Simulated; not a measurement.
## Electronic structure of MnGa₁₅As₁₆ (cell charge −1, with a compensating background) (cell with a defect) in real space

The calculation's input:

```
crystal:
  lattice:
    - [-5.6579527708, -5.6579527708, 5.6579527708]
    - [5.6579527708, -5.6579527708, -5.6579527708]
    - [5.6579527708, 5.6579527708, 5.6579527708]
  atoms:
    - { symbol: Mn, position: [0.2542537197, 0.0043830554, 0.7541959008], spin: 4.0 }
    - { symbol: Ga, position: [0.0012955556, 0.002251771, -0.0011669027] }
    - { symbol: Ga, position: [0.5008726528, 0.747763773, 0.7503997308] }
    - { symbol: Ga, position: [0.2517472637, 0.7517841807, -0.0012007667] }
    - { symbol: Ga, position: [-0.0003661383, 0.7501338239, 0.2467727107] }
    - { symbol: Ga, position: [0.7502465905, 0.0007613801, 0.2503862309] }
    - { symbol: Ga, position: [0.4971787815, -0.0007249058, 0.4999575847] }
    - { symbol: Ga, position: [-0.0027307837, 0.2513952535, 0.7504081114] }
    - { symbol: Ga, position: [0.7502341964, 0.5007525879, 0.7503781812] }
    - { symbol: Ga, position: [0.499282741, 0.4981224939, 0.0009194031] }
    - { symbol: Ga, position: [0.2502439032, 0.5007620831, 0.2503843632] }
    - { symbol: Ga, position: [0.0034104464, 0.5034055368, 0.5020723262] }
    - { symbol: Ga, position: [0.7529155381, 0.7538836424, 0.5020455596] }
    - { symbol: Ga, position: [0.7476135141, 0.2497615278, 0.0008848196] }
    - { symbol: Ga, position: [0.503260385, 0.2537697294, 0.2540043235] }
    - { symbol: Ga, position: [0.2487797925, 0.2476675617, 0.4999485549] }
    - { symbol: As, position: [0.2559502177, 0.7574759933, 0.7515720738] }
    - { symbol: As, position: [0.0008490216, 0.7513431869, -0.002293226] }
    - { symbol: As, position: [0.4996639974, 0.4974829851, 0.7504286766] }
    - { symbol: As, position: [0.2495861535, 0.5006742177, -8.44595e-05] }
    - { symbol: As, position: [-0.0001318724, 0.5008582261, 0.2498267577] }
    - { symbol: As, position: [0.7503639162, 0.750387341, 0.2498221214] }
    - { symbol: As, position: [0.5006588822, 0.7505527074, 0.5008918386] }
    - { symbol: As, position: [0.0068188959, 0.0105008443, 0.7557547516] }
    - { symbol: As, position: [0.7469822012, 0.250175228, 0.7504195035] }
    - { symbol: As, position: [0.4942493008, 0.2460398486, -0.0015765441] }
    - { symbol: As, position: [0.2509642422, 0.2509807648, 0.2510175231] }
    - { symbol: As, position: [5.19713e-05, 0.2511453143, 0.5008851928] }
    - { symbol: As, position: [0.7535574079, 0.5040468969, 0.5030913225] }
    - { symbol: As, position: [0.7501696709, 7.94244e-05, -9.12587e-05] }
    - { symbol: As, position: [0.5004628793, 0.0014644616, 0.2510153348] }
    - { symbol: As, position: [0.2424355009, -0.0073274791, 0.4958917661] }
  host:
    lattice:
      - [0.0, 2.8289763854, 2.8289763854]
      - [2.8289763854, 0.0, 2.8289763854]
      - [2.8289763854, 2.8289763854, 0.0]
    atoms:
      - { symbol: Ga, position: [0.0, 0.0, 0.0] }
      - { symbol: As, position: [0.75, 0.75, 0.75] }
total_charge: -1
basis:
  ecutwfc: 420
  xc_grid: 2
kpoints:
  mp_grid: { grid: [3, 3, 3], shift: [0.0, 0.0, 0.0] }
hamiltonian:
  xc: pbesol
scf:
  occupations: { method: gaussian, width: 0.02 }
output:
  forces: true
  stress: false
  eigenvalues: true
  populations: true
  charged_corrections:
    defect_position: [0.25, 0.0, 0.75]
    epsilon: [[16.1952, 0.0, 0.0], [0.0, 16.1952, 0.0], [0.0, 0.0, 16.1952]]
  write_density: true
  write_potential: true
  elf: true
  volumetric_format: npy
magnetization:
  spin_polarized: true
relax:
  adjacent_minimum: "off"
  f_tol: 0.025
  max_steps: 45
```

Run with:

```sh
dft run input.yaml --threads 4 --pin off --max-ram 8192MiB --backend cpu --events-out ev --progress --plain --runs-dir out
```

The fields are those of the relaxed geometry.

Spin-polarised.

Theory: DFT PBEsol, scalar-relativistic, plane waves, PAW.

The density is the valence pseudo-density of a PAW calculation; it isn't the true density close to the nuclei.

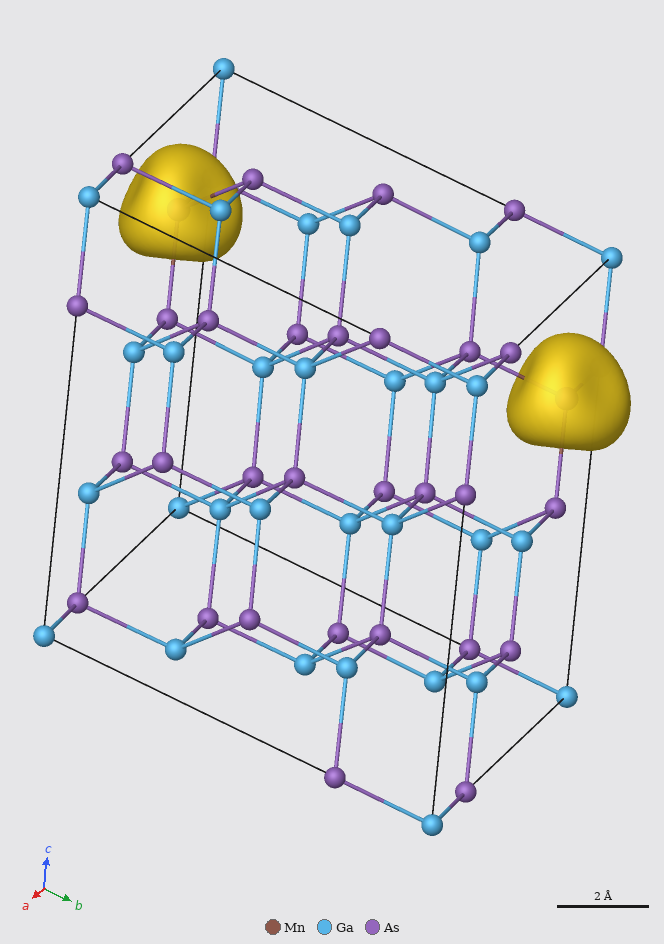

Figure 1. Isosurface of the spin density at +0.04 e/Å³ (yellow), seen slightly off an axis. Sticks mark near contacts.

Which atoms carry the moments, and with what signs?

Answer. The largest spin moments sit on Mn: +3.8 μB in one cell of 32 atoms: a single local moment. The cell of the calculation (32 atoms) carries 5.0 μB of net spin moment.

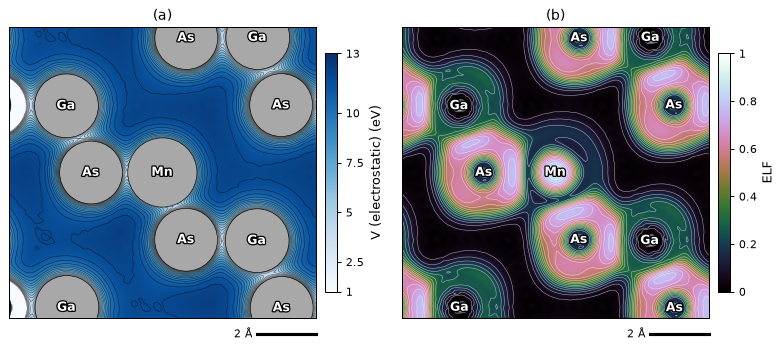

Figure 2. (a) electrostatic potential (local pseudopotential plus Hartree) felt by an electron; (b) ELF on the (100) plane of the calculation cell. Grey discs cover the atomic cores in the potential map.

What do the fields say about this system?

Answer. Atoms in the plane: Mn, Ga and As. Ga–As (2.43 Å): the ELF peaks at about 0.75 between the atoms (localised, covalent bonding). Mn–As (2.44 Å): the ELF peaks at about 0.80 between the atoms. The features right at Mn lie inside the PAW spheres, where the map follows smoothed inner orbitals and isn't to be read closely. Outside the cores the potential energy rises away from the atoms and is highest about 2.3 Å from the nearest atoms; its zero is arbitrary.

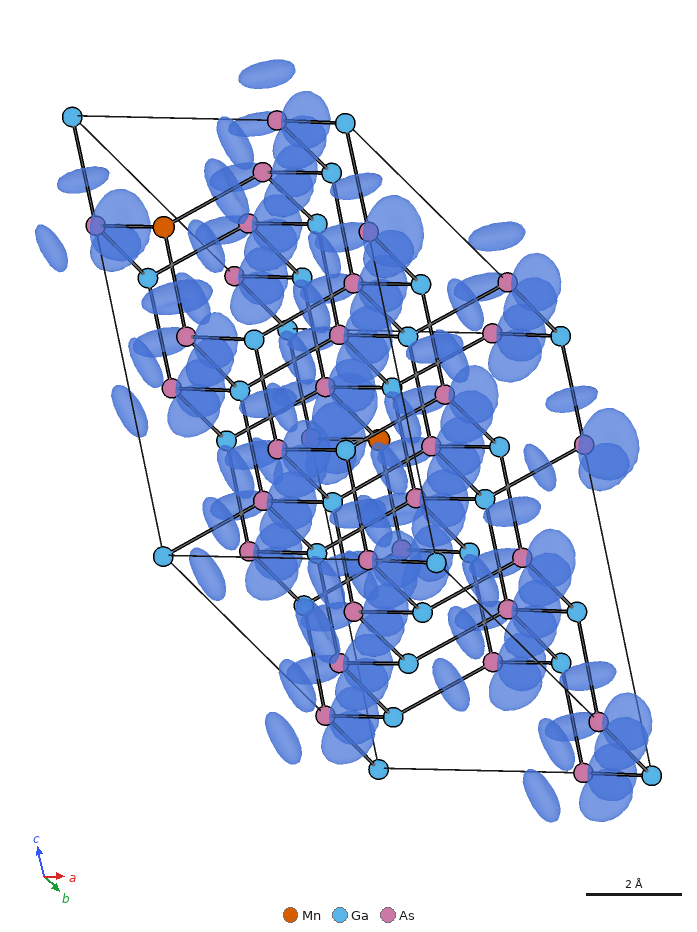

Figure 3. Isosurface of the ELF at 0.7 (blue), seen at an oblique angle. Core shells and regions of very low density are left out. Sticks mark near contacts.

Where are the electrons localised?

Answer. The surface consists of 60 regions between bonded As–Ga atoms (shared pairs) and four lobes of the valence shell of As pointing towards Mn (polar bonds), counted in one cell of 32 atoms. Regions shared between cells count once.

The PBEsol relaxation behind this (32 atoms in its input) needed 19 min (wall time) on 4 threads of Intel Xeon at 2.7 GHz, with a peak memory of 6.1 GiB. The machine was shared, so the time is rough. The program was a development build.
